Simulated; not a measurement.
# ZrSi2: element swaps in one structure, part 3 of 4

Aim: put other elements on the sites of ZrSi2 (Zr → Hf; Si → Ge, Zr → Hf), relax each crystal within the symmetry of the start, and see how size, gap and stability follow.

DFT PBE, scalar-relativistic, plane waves, PAW. Earlier steps stand in the parts before.

### 7 Rough relaxation on the coarse mesh (HfGe2)

Input file input.yaml:

```yaml
crystal:
  lattice:
    - [1.9088977214, -7.6187457774, 0.0]
    - [1.9088977214, 7.6187457774, 0.0]
    - [0.0, 0.0, 3.7908932285]
  atoms:
    - { symbol: Hf, position: [0.8946665383, 0.1053334617, 0.75] }
    - { symbol: Hf, position: [0.1053334617, 0.8946665383, 0.25] }
    - { symbol: Ge, position: [0.5530999453, 0.4469000547, 0.75] }
    - { symbol: Ge, position: [0.4469000547, 0.5530999453, 0.25] }
    - { symbol: Ge, position: [0.2503123055, 0.7496876945, 0.75] }
    - { symbol: Ge, position: [0.7496876945, 0.2503123055, 0.25] }
basis:
  ecutwfc: 420
kpoints:
  mp_grid: { grid: [6, 6, 6] }
hamiltonian:
  xc: pbe
scf:
  occupations: { method: gaussian, width: 0.1 }
output:
  forces: true
  stress: true
  eigenvalues: true
relax:
  adjacent_minimum: "off"
  f_tol: 0.05
  max_steps: 60
  cell: { stress_tol: 0.5 }
```

The run is started by

```sh
$ dft run input.yaml --threads 1 --pin off --max-ram 2560MiB --backend cpu --events-out ev --progress --plain --runs-dir out
```

Log:

```text
Warning: RAYON_NUM_THREADS=1 ignored (pool sized by the plan → 1); use --threads N
basis.fft_grid_basis auto: the FFT boxes are laid along the combinations [[1, 1, 0], [0, 1, 0], [0, 0, 1]] of the cell's own vectors, 3.818, 7.854 and 3.791 Å long. The dense box has 27×54×27 points. Along the cell's own vectors, as sized, it would have 54×54×27, 2.00 times as many. Of the 8 symmetry operations that the crystal satisfies within crystal.symmetry.tolerance (time reversal apart; of a slab, those that keep its plane) the dense box along the cell's own vectors carries 8, and the one as laid loses 4 of those. basis.fft_grid_basis: typed keeps the cell's own vectors: state it where this run's energies or levels are differenced outside the engine with another run's, or held beside a run that keeps those vectors.
Engine: dft, x86_64-unknown-linux-gnu
Pseudopotentials: kind: paw
Pseudopotential: Hf, paw, valence charge 26, recommended cutoff 420 eV (normal), Hf.paw
Pseudopotential: Ge, paw, valence charge 14, recommended cutoff 420 eV (normal), Ge.paw
Functional definition: PBE
  parameter kappa = 0.804
  parameter beta = 0.06672455060314922
  exchange = pbe_x(kappa = kappa, mu = beta*pi^2/3)
  correlation = pbe_c(beta = beta)
Crystal: 6 atoms, lattice volume = 110.265 Å³
Basis set: ecut = 420 eV, 2147 PW (Γ), FFT grids on a1+a2, a2, a3, exchange–correlation on 54×108×54 points (8 copies of the dense FFT grid, shifted against one another)
Bands: 65, of which v1, the nominal top of the filled ones, is band 54 counted from 1 (53 counted from 0)
Symmetry: 8 space group operations
Space group: Cmcm (ITA 63), of the structure as read, at distance tolerance 4.8e-5 Å
k-points: 52 of 216
Non-local potential: Hf, projectors of the file, l = 0: 3, l = 1: 2, l = 2: 2, l = 3: 3
Non-local potential: Ge, projectors of the file, l = 0: 2, l = 1: 2, l = 2: 3, l = 3: 1
PAW form: soft (Blöchl's): semilocal exchange-correlation on the pseudo side does not see the compensation charge
PAW one-centre angular grid: Hf, 590 points (default); XC on 64 Gauss nodes
PAW one-centre angular grid: Ge, 590 points (default); XC on 64 Gauss nodes
Initial density: superposition of atomic densities (neutral atoms: chi_scale 0, normalization atom), corrected by the library's trained network
Initial wavefunctions: pseudopotential atomic-orbital guess
Functional: x = pbe(κ = 0.804, μ = 0.2195149727645171), c = pbe(β = 0.06672455060314922)
SCF iter   1: F=—  HF=-48625.335490 eV  |F-HF|=—  |Δ(HF+E_count)|=         —  Δρ=2.74e-3  dr2=1.76e-2  ethr=1.77e-3  ⟨swp⟩=5.8  Hψ=10478  notcnv=0  defer=3
preconditioner: auto → Kerker (q_TF=auto, 2.719 Å⁻¹)  [metal: Δε(μ)=0.020 eV  Ē_g=20.457 eV  σ=0.100 eV  W_gap=0.11  n_scr=44 (ndim 8)  ℏωp=36.1 eV  f_vac=0.000  D(μ)=1.91/eV (n_scr^D=10)]
SCF iter   2: F=—  HF=-48625.335738 eV  |F-HF|=—  |Δ(HF+E_count)|=   2.48e-4  Δρ=1.65e-3  dr2=6.92e-3  ethr=1.63e-5  ⟨swp⟩=2.0  Hψ=4442  notcnv=0  defer=3
SCF iter   3: F=—  HF=-48625.335921 eV  |F-HF|=—  |Δ(HF+E_count)|=   1.83e-4  Δρ=4.67e-4  dr2=6.47e-4  ethr=6.41e-6  ⟨swp⟩=2.0  Hψ=4567  notcnv=0  defer=3
SCF iter   4: F=—  HF=-48625.335562 eV  |F-HF|=—  |Δ(HF+E_count)|=   3.59e-4  Δρ=2.60e-4  dr2=2.03e-4  ethr=5.99e-7  ⟨swp⟩=2.0  Hψ=6028  notcnv=0  defer=3
SCF iter   5: F=—  HF=-48625.335536 eV  |F-HF|=—  |Δ(HF+E_count)|=   2.59e-5  Δρ=9.75e-5  dr2=2.16e-5  ethr=1.88e-7  ⟨swp⟩=3.0  Hψ=5784  notcnv=0  defer=3
SCF iter   6: F=—  HF=-48625.335543 eV  |F-HF|=—  |Δ(HF+E_count)|=   7.53e-6  Δρ=3.91e-5  dr2=4.18e-6  ethr=2.00e-8  ⟨swp⟩=2.0  Hψ=5607  notcnv=0  defer=3
SCF iter   7: F=—  HF=-48625.335543 eV  |F-HF|=—  |Δ(HF+E_count)|=   3.50e-7  Δρ=2.83e-5  dr2=1.55e-6  ethr=3.87e-9  ⟨swp⟩=2.0  Hψ=5990  notcnv=0  defer=3
SCF iter   8: F=-48625.335543 eV  HF=-48625.335543 eV  |F-HF|=1.36e-8  |Δ(HF+E_count)|=   1.22e-7  Δρ=7.29e-6  dr2=8.59e-8  ethr=9.26e-11  ⟨swp⟩=6.7  Hψ=14481  notcnv=0
SCF 1 converged in 8 iterations: F = -48625.335543 eV  dr2 = 8.59e-8
relax step   1: F+E_penalty+E_count = -48625.33554274 eV  Δ(F+E_penalty+E_count) = +0.000e0 eV  max|allowed force component| = 1.034e0 eV/Å  Δτ_max = 0.0000 Å  P = -0.827 GPa  Ω = 110.265 Å³  (8 SCF iters, dr2 threshold 1.00e-7 eV, accepted)
Crystal: 6 atoms, lattice volume = 104.019 Å³
Basis set: ecut = 420 eV, 2031 PW (Γ), FFT grids on a1+a2, a2, a3, exchange–correlation on 54×108×54 points (8 copies of the dense FFT grid, shifted against one another)
Initial density: handed on by an earlier stage of this run
Initial wavefunctions: those handed on with the density
iter 1 solved again at ethr=1.90e-4 eV; its pass at ethr=3.10e-3 eV (dr2=2.05e-1 eV) is discarded
SCF iter   1: F=—  HF=-48625.324133 eV  |F-HF|=—  |Δ(HF+E_count)|=         —  Δρ=1.00e-2  dr2=2.06e-1  ethr=1.90e-4  ⟨swp⟩=1.4  Hψ=15374  notcnv=0
preconditioner: auto → Kerker (q_TF=auto, 2.745 Å⁻¹)  [metal: Δε(μ)=0.007 eV  Ē_g=20.565 eV  σ=0.100 eV  W_gap=0.04  n_scr=44 (ndim 8)  ℏωp=37.1 eV  f_vac=0.000  D(μ)=1.33/eV (n_scr^D=2)]
SCF iter   2: F=—  HF=-48625.288940 eV  |F-HF|=—  |Δ(HF+E_count)|=   3.52e-2  Δρ=5.81e-3  dr2=8.24e-2  ethr=1.90e-4  ⟨swp⟩=2.0  Hψ=3851  notcnv=0
SCF iter   3: F=—  HF=-48625.269940 eV  |F-HF|=—  |Δ(HF+E_count)|=   1.90e-2  Δρ=1.67e-3  dr2=7.91e-3  ethr=7.63e-5  ⟨swp⟩=2.7  Hψ=6460  notcnv=0
SCF iter   4: F=—  HF=-48625.267514 eV  |F-HF|=—  |Δ(HF+E_count)|=   2.43e-3  Δρ=6.89e-4  dr2=2.33e-3  ethr=7.33e-6  ⟨swp⟩=2.0  Hψ=5892  notcnv=0
SCF iter   5: F=—  HF=-48625.267154 eV  |F-HF|=—  |Δ(HF+E_count)|=   3.60e-4  Δρ=3.90e-4  dr2=4.78e-4  ethr=2.16e-6  ⟨swp⟩=2.0  Hψ=5680  notcnv=0
SCF iter   6: F=—  HF=-48625.267058 eV  |F-HF|=—  |Δ(HF+E_count)|=   9.53e-5  Δρ=1.28e-4  dr2=4.80e-5  ethr=4.43e-7  ⟨swp⟩=2.0  Hψ=5775  notcnv=0
SCF iter   7: F=—  HF=-48625.267053 eV  |F-HF|=—  |Δ(HF+E_count)|=   5.56e-6  Δρ=3.97e-5  dr2=2.21e-6  ethr=4.44e-8  ⟨swp⟩=2.4  Hψ=6520  notcnv=0
SCF iter   8: F=—  HF=-48625.267047 eV  |F-HF|=—  |Δ(HF+E_count)|=   5.35e-6  Δρ=2.15e-5  dr2=8.67e-7  ethr=5.56e-10  ⟨swp⟩=8.2  Hψ=18207  notcnv=0
SCF iter   9: F=-48625.267046 eV  HF=-48625.267046 eV  |F-HF|=4.41e-8  |Δ(HF+E_count)|=   8.37e-7  Δρ=6.04e-6  dr2=7.70e-8  ethr=5.56e-10  ⟨swp⟩=5.0  Hψ=12937  notcnv=0
SCF 2 converged in 9 iterations: F = -48625.267046 eV  dr2 = 7.70e-8
relax step   2: F+E_penalty+E_count = -48625.26704644 eV  Δ(F+E_penalty+E_count) = +6.850e-2 eV  max|allowed force component| = 1.249e0 eV/Å  Δτ_max = 0.1286 Å  P = +6.315 GPa  Ω = 104.019 Å³  energy of the carried Pulay correction = +1.586e-3 eV  (9 SCF iters, dr2 threshold 6.00e-7 eV, rejected (line search))
Crystal: 6 atoms, lattice volume = 108.845 Å³
Basis set: ecut = 420 eV, 2095 PW (Γ), FFT grids on a1+a2, a2, a3, exchange–correlation on 54×108×54 points (8 copies of the dense FFT grid, shifted against one another)
iter 1 solved again at ethr=1.79e-4 eV; its pass at ethr=3.10e-3 eV (dr2=1.94e-1 eV) is discarded
SCF iter   1: F=—  HF=-48625.500776 eV  |F-HF|=—  |Δ(HF+E_count)|=         —  Δρ=6.78e-3  dr2=1.95e-1  ethr=1.79e-4  ⟨swp⟩=1.1  Hψ=14579  notcnv=0
preconditioner: auto → Kerker (q_TF=auto, 2.725 Å⁻¹)  [metal: Δε(μ)=0.031 eV  Ē_g=20.508 eV  σ=0.100 eV  W_gap=0.17  n_scr=44 (ndim 8)  ℏωp=36.3 eV  f_vac=0.000  D(μ)=1.32/eV (n_scr^D=2)]
SCF iter   2: F=—  HF=-48625.479180 eV  |F-HF|=—  |Δ(HF+E_count)|=   2.16e-2  Δρ=4.22e-3  dr2=9.70e-2  ethr=1.79e-4  ⟨swp⟩=1.1  Hψ=3395  notcnv=0
SCF iter   3: F=—  HF=-48625.461776 eV  |F-HF|=—  |Δ(HF+E_count)|=   1.74e-2  Δρ=1.41e-3  dr2=6.70e-3  ethr=8.99e-5  ⟨swp⟩=2.0  Hψ=4321  notcnv=0
SCF iter   4: F=—  HF=-48625.459771 eV  |F-HF|=—  |Δ(HF+E_count)|=   2.01e-3  Δρ=8.07e-4  dr2=2.11e-3  ethr=6.21e-6  ⟨swp⟩=2.0  Hψ=5771  notcnv=0
SCF iter   5: F=—  HF=-48625.459460 eV  |F-HF|=—  |Δ(HF+E_count)|=   3.11e-4  Δρ=2.89e-4  dr2=1.70e-4  ethr=1.95e-6  ⟨swp⟩=2.0  Hψ=4732  notcnv=0
SCF iter   6: F=—  HF=-48625.459346 eV  |F-HF|=—  |Δ(HF+E_count)|=   1.14e-4  Δρ=1.57e-4  dr2=3.67e-5  ethr=1.58e-7  ⟨swp⟩=2.0  Hψ=6189  notcnv=0
SCF iter   7: F=—  HF=-48625.459359 eV  |F-HF|=—  |Δ(HF+E_count)|=   1.26e-5  Δρ=4.90e-5  dr2=4.96e-6  ethr=3.39e-8  ⟨swp⟩=2.0  Hψ=6186  notcnv=0
SCF iter   8: F=—  HF=-48625.459361 eV  |F-HF|=—  |Δ(HF+E_count)|=   2.25e-6  Δρ=1.88e-5  dr2=6.88e-7  ethr=4.60e-9  ⟨swp⟩=2.0  Hψ=6191  notcnv=0
SCF iter   9: F=—  HF=-48625.459361 eV  |F-HF|=—  |Δ(HF+E_count)|=   6.28e-8  Δρ=1.12e-5  dr2=1.27e-7  ethr=6.37e-10  ⟨swp⟩=2.0  Hψ=6192  notcnv=0
SCF iter  10: F=—  HF=-48625.459361 eV  |F-HF|=—  |Δ(HF+E_count)|=   1.11e-7  Δρ=5.35e-6  dr2=3.80e-8  ethr=1.18e-10  ⟨swp⟩=2.0  Hψ=6190  notcnv=0
SCF iter  11: F=-48625.459361 eV  HF=-48625.459361 eV  |F-HF|=7.86e-10  |Δ(HF+E_count)|=   1.47e-9  Δρ=1.67e-6  dr2=3.71e-9  ethr=5.56e-12  ⟨swp⟩=3.0  Hψ=15301  notcnv=0
SCF 3 converged in 11 iterations: F = -48625.459361 eV  dr2 = 3.71e-9
relax step   3: F+E_penalty+E_count = -48625.45936074 eV  Δ(F+E_penalty+E_count) = -1.238e-1 eV  max|allowed force component| = 2.360e-1 eV/Å  Δτ_max = 0.0953 Å  P = +0.045 GPa  Ω = 108.845 Å³  energy of the carried Pulay correction = +3.527e-4 eV  (11 SCF iters, accepted)
[... 13 lines left out ...]
relax step   4: F+E_penalty+E_count = -48625.46130670 eV  Δ(F+E_penalty+E_count) = -1.946e-3 eV  max|allowed force component| = 6.200e-2 eV/Å  Δτ_max = 0.0374 Å  P = +0.064 GPa  Ω = 108.817 Å³  energy of the carried Pulay correction = +3.597e-4 eV  (8 SCF iters, dr2 threshold 6.00e-7 eV, accepted)
[... 11 lines left out ...]
relax step   5: F+E_penalty+E_count = -48625.46803572 eV  Δ(F+E_penalty+E_count) = -6.729e-3 eV  max|allowed force component| = 2.926e-2 eV/Å  Δτ_max = 0.0067 Å  P = +0.089 GPa  Ω = 108.668 Å³  energy of the carried Pulay correction = +3.969e-4 eV  (6 SCF iters, dr2 threshold 6.00e-7 eV, accepted)
Initial wavefunctions: pseudopotential atomic-orbital guess (no wavefunctions were taken with the density)
iter 1 solved again at ethr=1.29e-8 eV; its pass at ethr=3.10e-3 eV (dr2=1.39e-5 eV) is discarded
SCF iter   1: F=—  HF=-48625.467060 eV  |F-HF|=—  |Δ(HF+E_count)|=         —  Δρ=3.62e-4  dr2=3.36e-6  ethr=1.29e-8  ⟨swp⟩=3.0  Hψ=19814  notcnv=0
preconditioner: auto → Kerker (q_TF=auto, 2.725 Å⁻¹)  [metal: Δε(μ)=0.055 eV  Ē_g=20.476 eV  σ=0.100 eV  W_gap=0.30  n_scr=44 (ndim 8)  ℏωp=36.3 eV  f_vac=0.000  D(μ)=0.94/eV (n_scr^D=2)]
SCF iter   2: F=—  HF=-48625.467481 eV  |F-HF|=—  |Δ(HF+E_count)|=   4.21e-4  Δρ=1.84e-4  dr2=1.00e-6  ethr=3.11e-9  ⟨swp⟩=1.0  Hψ=3381  notcnv=0
SCF iter   3: F=—  HF=-48625.467622 eV  |F-HF|=—  |Δ(HF+E_count)|=   1.41e-4  Δρ=8.85e-6  dr2=5.93e-8  ethr=9.29e-10  ⟨swp⟩=2.5  Hψ=5590  notcnv=0
SCF iter   4: F=—  HF=-48625.467622 eV  |F-HF|=—  |Δ(HF+E_count)|=   8.40e-8  Δρ=4.23e-6  dr2=2.57e-8  ethr=5.49e-11  ⟨swp⟩=2.0  Hψ=6191  notcnv=0
SCF iter   5: F=-48625.467622 eV  HF=-48625.467622 eV  |F-HF|=4.02e-9  |Δ(HF+E_count)|=   3.28e-8  Δρ=1.75e-6  dr2=5.50e-9  ethr=5.56e-12  ⟨swp⟩=3.1  Hψ=13109  notcnv=0
SCF 6 converged in 5 iterations: F = -48625.467622 eV  dr2 = 5.50e-9
relax step   6: F+E_penalty+E_count = -48625.46762223 eV  Δ(F+E_penalty+E_count) = +4.135e-4 eV  max|allowed force component| = 2.922e-2 eV/Å  Δτ_max = 0.0000 Å  P = +0.087 GPa  Ω = 108.668 Å³  stress off target by 1.24e-1 GPa  SCF on the basis re-selected at this cell (its energy is not comparable with the rows above)  (5 SCF iters)
basis re-selected at this cell: Δ(F+E_penalty+E_count) = +4.135e-4 eV, ΔP = -0.002 GPa vs the last step (what re-selecting the basis moved, of the pressure what is left beyond the Pulay correction that the steps carried, after the strain that the cell walked since its last selection, with what the two solves' SCF thresholds leave and, on support functions, any second-order correction that the steps lacked; it is no measure of the basis error at this ecutwfc). This SCF's stress stands 1.24e-1 GPa from its target on what of the cell is left free (relax.cell.stress_tol is 5.00e-1 GPa) and its largest allowed force component is 2.92e-2 eV/Å (relax.f_tol is 5.00e-2 eV/Å): within both
SCF converged after 5 iterations
Free energy (F): -48625.467622 eV
Harris-Foulkes:  -48625.467622 eV  (|F-HF|=4.02e-9)
Internal energy: -48625.462943 eV  (E = F + TS)
E sigma→0 (E₀):  -48625.465283 eV
Entropy (-TS):   -0.004679 eV (-0.780 meV/atom)
Fermi energy:    16.388339 eV
--- Per-component energies (eV) ---
  E_band       = -307.454626
  E_kinetic    = 1294.589082
  E_local      = -18786.404985  (includes V_loc(G=0)·N_el)
  E_nonlocal   = -817.816680
  E_hartree    = 8595.843629
  E_xc         = -904.782981
  E_vxc        = -794.621586  (∫ρ·V_xc dr)
  E_paw        = -21929.596938  (= ΣΔE_a)
  E_vpaw       = 1605.111324  (= ΣTr[D̂ρ^β])
  E_aug_tail   = 0.001243  (compensation charges beyond the density's cutoff)
  E_ewald      = -16077.295314
  E_smearing   = -0.004679  (= −TS)
  E_closure    = -0.000000  (closes the sum)
  Σ components = -48625.467622   (vs F -48625.467622, Δ=0.00e0)
--- Forces (eV/Å), atoms counted from 1 ---
  atom   1  Hf     0.00000000     0.02920414     0.00000000
  atom   2  Hf    -0.00000000    -0.02920414    -0.00000000
  atom   3  Ge    -0.00000000    -0.00327688     0.00000000
  atom   4  Ge     0.00000000     0.00327688    -0.00000000
  atom   5  Ge     0.00000000    -0.02922062    -0.00000000
  atom   6  Ge    -0.00000000     0.02922062     0.00000000
  max |Σ_I F_I| component: 3.47e-18 eV/Å
--- Stress (GPa, compression-positive) ---
        0.124128      -0.000000       0.000000
       -0.000000       0.101811      -0.000000
        0.000000      -0.000000       0.035230
  P = ⅓ Tr σ = 0.0871 GPa (0.871 kbar)
--- Band table (eV; the first three rows and the last of 52) ---
  k-point 0: bands = ["-46.0523", "-46.0493", "-14.7798", "-14.7540", "-14.7429", "-14.7119", "-14.6947", "-14.6899", "-8.4816", "-8.4366", "-8.4079", "-8.3609", "-8.3588", "-8.3333", "-8.3208", "-8.3120", "-8.3021", "-8.2834", "-8.2754", "-8.2531", "-8.2270", "-8.2148", "-8.2110", "-8.1587", "-8.1408", "-8.1407", "-8.1008", "-8.0767", "3.5166", "3.9465", "3.9480", "3.9513", "3.9526", "3.9533", "3.9543", "3.9551", "3.9559", "3.9578", "3.9619", "3.9647", "3.9649", "3.9690", "3.9726", "5.4379", "7.3969", "11.9737", "13.4333", "13.4742", "13.5940", "13.6603", "14.1830", "14.2522", "14.3135", "16.1705", "17.8220", "18.1279", "18.1693", "18.3570", "18.3864", "18.4269", "18.6490", "18.8602", "20.0668", "20.2704", "20.3375"]
  k-point 1: bands = ["-46.0517", "-46.0491", "-14.7754", "-14.7527", "-14.7431", "-14.7361", "-14.7093", "-14.6939", "-8.4729", "-8.4275", "-8.3874", "-8.3647", "-8.3616", "-8.3332", "-8.3150", "-8.3088", "-8.3082", "-8.2794", "-8.2697", "-8.2523", "-8.2171", "-8.2098", "-8.2072", "-8.1675", "-8.1462", "-8.1457", "-8.1080", "-8.1006", "3.8155", "3.9467", "3.9508", "3.9514", "3.9519", "3.9545", "3.9559", "3.9576", "3.9583", "3.9597", "3.9606", "3.9647", "3.9673", "3.9680", "3.9786", "5.6850", "7.6893", "10.5328", "11.8112", "13.6871", "13.6889", "14.1446", "14.1786", "14.2185", "15.0709", "16.4184", "17.1765", "17.1827", "17.4528", "17.5340", "18.6641", "19.3632", "19.5509", "19.7123", "20.6147", "20.7054", "20.9401"]
  k-point 2: bands = ["-46.0503", "-46.0488", "-14.7809", "-14.7778", "-14.7496", "-14.7440", "-14.7304", "-14.7016", "-8.4483", "-8.4045", "-8.3829", "-8.3600", "-8.3434", "-8.3403", "-8.3298", "-8.2949", "-8.2753", "-8.2748", "-8.2606", "-8.2515", "-8.1987", "-8.1962", "-8.1956", "-8.1861", "-8.1654", "-8.1603", "-8.1583", "-8.1283", "3.9366", "3.9425", "3.9488", "3.9494", "3.9525", "3.9537", "3.9564", "3.9615", "3.9622", "3.9631", "3.9641", "3.9651", "3.9661", "3.9682", "4.7775", "6.4199", "7.8751", "8.7552", "10.1773", "12.6163", "13.9305", "14.0229", "14.5386", "14.5578", "15.7176", "16.2389", "16.4717", "17.2596", "17.7135", "18.1454", "18.5255", "18.8179", "19.2049", "19.8764", "20.0714", "20.3970", "21.9901"]
  k-point 51: bands = ["-46.0491", "-46.0491", "-14.7985", "-14.7985", "-14.7463", "-14.7463", "-14.7156", "-14.7156", "-8.4139", "-8.4139", "-8.3750", "-8.3750", "-8.3513", "-8.3513", "-8.2803", "-8.2803", "-8.2542", "-8.2542", "-8.2490", "-8.2490", "-8.2333", "-8.2333", "-8.1783", "-8.1783", "-8.1776", "-8.1776", "-8.1577", "-8.1577", "3.9399", "3.9399", "3.9479", "3.9479", "3.9535", "3.9535", "3.9577", "3.9577", "3.9640", "3.9640", "3.9661", "3.9661", "3.9668", "3.9668", "6.6023", "6.6023", "6.9322", "6.9322", "12.2131", "12.2131", "13.3288", "13.3288", "14.0836", "14.0836", "15.8080", "15.8080", "16.1965", "16.1965", "18.7928", "18.7928", "19.0947", "19.0947", "19.8082", "19.8082", "20.4672", "20.4672", "22.2874"]
--- Relaxed structure (5 steps of the walk, 4 accepted, 1 SCFs on fresh bases) ---
  F+E_penalty+E_count = -48625.46762223 eV   max|allowed force component| = 2.922e-2 eV/Å   (the final SCF, on the basis selected at the relaxed cell)
  cell:  # Å, volume = 108.6682 Å³
    - [1.9252190277164984, -7.455997222421961, -1.3436785198269803e-33]
    - [1.9252190277164984, 7.455997222421961, 1.180763224553878e-33]
    - [-2.3791286419446442e-34, 6.280488543733754e-34, 3.7851813450112455]
  atoms:
    - { symbol: Hf, position: [0.8957545222234471, 0.10424547777655285, 0.7500000000000001] }
    - { symbol: Hf, position: [0.10424547777655285, 0.8957545222234471, 0.25] }
    - { symbol: Ge, position: [0.5613973405079387, 0.4386026594920611, 0.7500000000000001] }
    - { symbol: Ge, position: [0.4386026594920611, 0.5613973405079387, 0.25] }
    - { symbol: Ge, position: [0.24947122005219557, 0.7505287799478042, 0.7500000000000001] }
    - { symbol: Ge, position: [0.7505287799478042, 0.24947122005219557, 0.25] }
```

Wall time 2.8 min (1 thread of Intel Xeon Platinum 8175M at 2.50GHz (Skylake/Cascade Lake), shared host); peak memory 0.63 GiB.

Step by step:

```csv
step,E - E(step 1) (eV/cell),largest force component (eV/Å),pressure (GPa),volume (Å³)
1,0.0000,1.0345,-0.83,110.27
2,0.0685,1.2491,6.32,104.02
3,-0.1238,0.2360,0.04,108.85
4,-0.1258,0.0620,0.06,108.82
5,-0.1325,0.0293,0.09,108.67
6,-0.1321,0.0292,0.09,108.67
```

Step 1 is the start. Step 6 repeats the geometry before it on a plane-wave basis chosen anew for that cell, so its energy need not be comparable with the rows above. Step 2 was tried and not accepted.

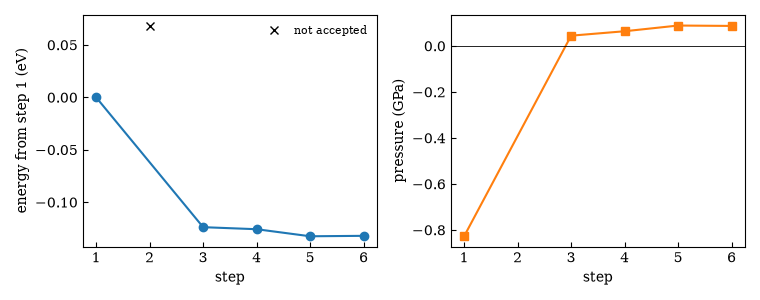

Energy and pressure along the relaxation.

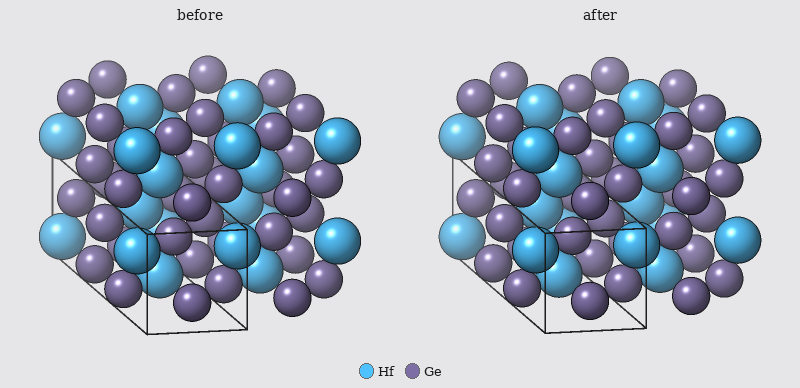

The structure before (left) and after (right) the relaxation, drawn at the same scale.

Lengths and angles in the start's conventional setting:

|  | before | after | change |
| --- | --- | --- | --- |
| a (Å) | 3.818 | 3.850 | +0.9 % |
| b (Å) | 15.237 | 14.912 | -2.1 % |
| c (Å) | 3.791 | 3.785 | -0.2 % |
| volume (Å³/atom) | 18.38 | 18.11 | -1.4 % |
| shortest distance (Å) | 2.492 | 2.633 | +5.7 % |
| space group (0.01 Å) | Cmcm | Cmcm | same |

Forces and stress were held to the start's 8 operations: a distortion of lower symmetry was not tested.

(Continued in part 4 of 4.)
